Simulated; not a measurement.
## A series of single points on BN

System: BN (2 atoms in the cell).
Method: DFT PBE, scalar-relativistic, plane waves, PAW, no spin polarisation.

The 6 runs differ only in the geometry, by a strain of the cell at fixed fractional positions. Against run 4, the strain is εxy = 0.04 η and εyy = η. The structure derives from a Materials Project entry.

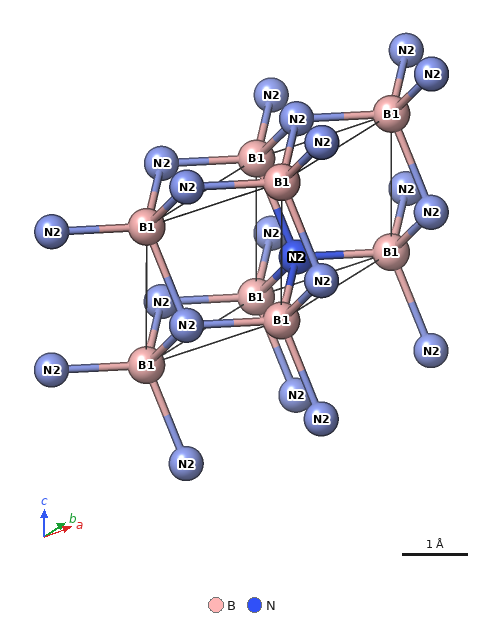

Figure 1. The structure of run 4 (ball-and-stick view of the reduced cell, seen at an oblique angle; neighbours outside the cell are drawn fainter; atoms are numbered from 1 in the order of the input).

### Input of run 4
```yaml
crystal:
  lattice:
    - [-0.1359295336, 1.8441106719, 1.8123937807]
    - [1.8123937807, -0.1359295336, 1.8123937807]
    - [1.6764642471, 1.7081811383, 0.0]
  atoms:
    - { symbol: B, position: [0.0, 0.0, 0.0] }
    - { symbol: "N", position: [0.75, 0.75, 0.75] }
basis:
  ecutwfc: 520.0
kpoints:
  mp_grid: { grid: [12, 12, 12] }
hamiltonian:
  xc: pbe
scf:
  occupations: { method: gaussian, width: 0.05 }
output:
  forces: true
  stress: true
  eigenvalues: true
```

Command:
```bash
dft run input.yaml --threads 1 --pin off --max-ram 2048MiB --backend cpu --events-out ev --progress --plain --runs-dir out
```

Run 2 differs from it as follows:
```diff
-    - [-0.1359295336, 1.8441106719, 1.8123937807]
+    - [-0.1359295336, 1.7489599984, 1.8123937807]
-    - [1.6764642471, 1.7081811383, 0.0]
+    - [1.6764642471, 1.6130304648, 0.0]
```

### Results, with one run withheld

```tsv
run	strain parameter η (%)	free energy per atom, from the lowest run given (meV)	pressure (GPa)	gap on the mesh (eV)
1	−8.6473	135.99	43.70	2.96
2	−5.1884	?	?	?
3	−3.4589	24.96	17.74	3.04
4	0.0000	0.00	3.53	3.04
5	3.4589	10.89	−8.58	2.96
6	5.1884	28.88	−13.92	2.88
```

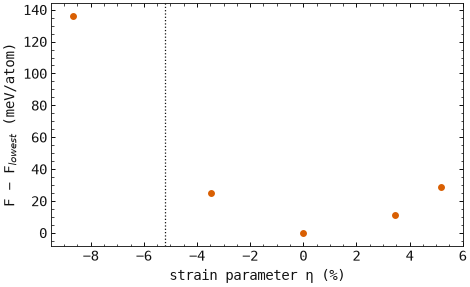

Figure 2. Free energy per atom of the runs given; the dotted line marks run 2.

Estimate the energy of run 2 from the others.

A cubic polynomial in the coordinate, fitted to the 5 runs given, misses them by under 0.01 meV per atom. With x = η + 0.6918, it reads F = 2.0292 − 3.984 x + 1.5228 x² − 0.011693 x³ (meV per atom). At run 2 it gives 51.80 meV per atom, and the run itself gives 51.79. The fit has its minimum at η = 0.6366 %. The gap on the mesh lies between 2.88 eV (run 6) and 3.04 eV (run 3); run 2 has 3.04 eV. These are gaps of this functional on this mesh, which can miss the band edges; they aren't the measured gap.

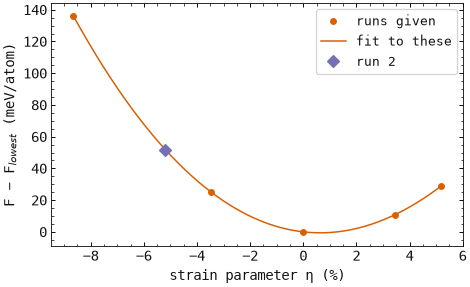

Figure 3. The fit and the withheld run.

### Output, shortened to warnings, some set-up lines, iterations and results (run 2)
```
Basis set: ecut = 520 eV, 309 PW (Γ), exchange–correlation on 40×40×36 points (8 copies of the dense FFT grid, shifted against one another)
Symmetry: 2 space group operations
k-points: 476 of 1728 (time reversal used)
Initial density: superposition of atomic densities (neutral atoms: chi_scale 0, normalization atom), corrected by the library's trained network
[...]
SCF iter   1: F=—  HF=-541.816284 eV  |F-HF|=—  |Δ(HF+E_count)|=         —  Δρ=4.75e-3  dr2=7.67e-4  ethr=1.77e-3  ⟨swp⟩=4.3  Hψ=24518  notcnv=0
SCF iter   2: F=—  HF=-541.816601 eV  |F-HF|=—  |Δ(HF+E_count)|=   3.16e-4  Δρ=2.18e-3  dr2=1.54e-4  ethr=9.59e-6  ⟨swp⟩=2.0  Hψ=9357  notcnv=0
SCF iter   3: F=—  HF=-541.816724 eV  |F-HF|=—  |Δ(HF+E_count)|=   1.23e-4  Δρ=4.15e-4  dr2=1.26e-5  ethr=1.92e-6  ⟨swp⟩=2.3  Hψ=5789  notcnv=0
SCF iter   4: F=—  HF=-541.816724 eV  |F-HF|=—  |Δ(HF+E_count)|=   3.83e-7  Δρ=8.44e-5  dr2=3.70e-7  ethr=1.57e-7  ⟨swp⟩=2.6  Hψ=5788  notcnv=0
SCF iter   5: F=-541.816725 eV  HF=-541.816725 eV  |F-HF|=2.51e-8  |Δ(HF+E_count)|=   4.76e-7  Δρ=1.60e-5  dr2=1.10e-8  ethr=4.62e-9  ⟨swp⟩=2.7  Hψ=5861  notcnv=0
SCF iter   6: F=-541.816725 eV  HF=-541.816725 eV  |F-HF|=3.14e-10  |Δ(HF+E_count)|=   2.73e-8  Δρ=1.74e-6  dr2=1.32e-10  ethr=1.37e-10  ⟨swp⟩=1.6  Hψ=11793  notcnv=0
SCF 1 converged in 6 iterations: F = -541.816725 eV  dr2 = 1.32e-10
SCF converged after 6 iterations
Free energy (F): -541.816725 eV
Harris-Foulkes:  -541.816725 eV  (|F-HF|=3.14e-10)
Internal energy: -541.816725 eV  (E = F + TS)
E sigma→0 (E₀):  -541.816725 eV
Fermi energy:    13.828382 eV
--- Per-component energies (eV) ---
  E_band       = 29.620051
  E_kinetic    = 188.214656
  E_local      = -175.114674  (includes V_loc(G=0)·N_el)
  E_nonlocal   = 57.313310
  E_hartree    = 49.477530
  E_xc         = -93.989266
  E_vxc        = -116.936333  (∫ρ·V_xc dr)
  E_paw        = -206.785098  (= ΣΔE_a)
  E_vpaw       = -22.811954  (= ΣTr[D̂ρ^β])
  E_aug_tail   = 0.000010  (compensation charges beyond the density's cutoff)
  E_ewald      = -360.933193
  E_smearing   = -0.000000  (= −TS)
  E_closure    = -0.000000  (closes the sum)
  Σ components = -541.816725   (vs F -541.816725, Δ=0.00e0)
--- Forces (eV/Å), atoms counted from 1 ---
  atom   1  B      0.00000000    -0.00000000     0.51809426
  atom   2  N      0.00000000     0.00000000    -0.51809461
  max |Σ_I F_I| component: 3.53e-7 eV/Å
--- Stress (GPa, compression-positive) ---
       23.171743      77.433898      -0.000000
       77.433907      43.090252       0.000000
       -0.000000       0.000000      10.930588
  P = ⅓ Tr σ = 25.7309 GPa (257.309 kbar)
```

Cost: 6 timed runs behind this (PBE single point; inputs of 2 atoms) took 1.7 to 2 s of wall time each (median 1.9 s), on one thread of AMD EPYC 9R45 (Zen 5). The hosts were shared, so the times are rough. The program was a development build.
